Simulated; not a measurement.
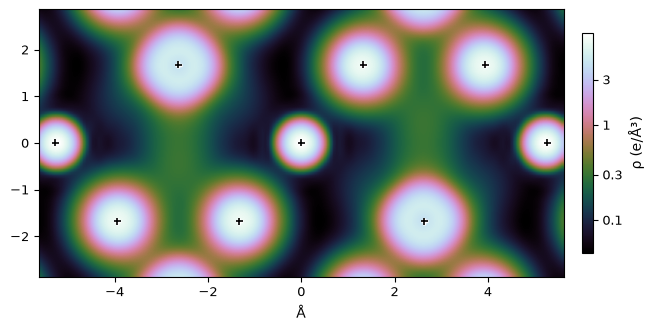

The valence pseudo-density on a plane through atoms (crosses mark nuclei in the plane).

These are results of DFT LDA, scalar-relativistic, plane waves, PAW, not measurements.

Candidates:
A. Si, a = 5.22 Å, b = 5.43 Å, c = 5.43 Å, α = 76.65°, β = 61.28°, γ = 61.28°. Space group I4₁/amd; a cell that goes back to a database of computed crystals (as listed there, or changed since), not necessarily the ambient phase.
B. LiNbO₂, a = 2.91 Å, b = 2.91 Å, c = 10.55 Å, α = 90.00°, β = 90.00°, γ = 120.00°. Space group P6₃/mmc; changed on purpose from its base cell (volume × 1.06, shape and atoms relaxed); computed pressure about −9 GPa in this cell.

**Which system is this?**

Candidate B: LiNbO₂ on the (110) plane of the conventional cell, which holds Li, Nb and O. Li–O (2.14 Å): ρ is about 0.24 e/Å³ halfway.

Run time: one of the runs behind this, the LDA fixed-volume relaxation (8 atoms in its input), needed 12 s of wall time on 2 threads of virtual AMD Turin (Zen 5), with a peak memory of 0.49 GiB. The host was shared, and the program was a development build.
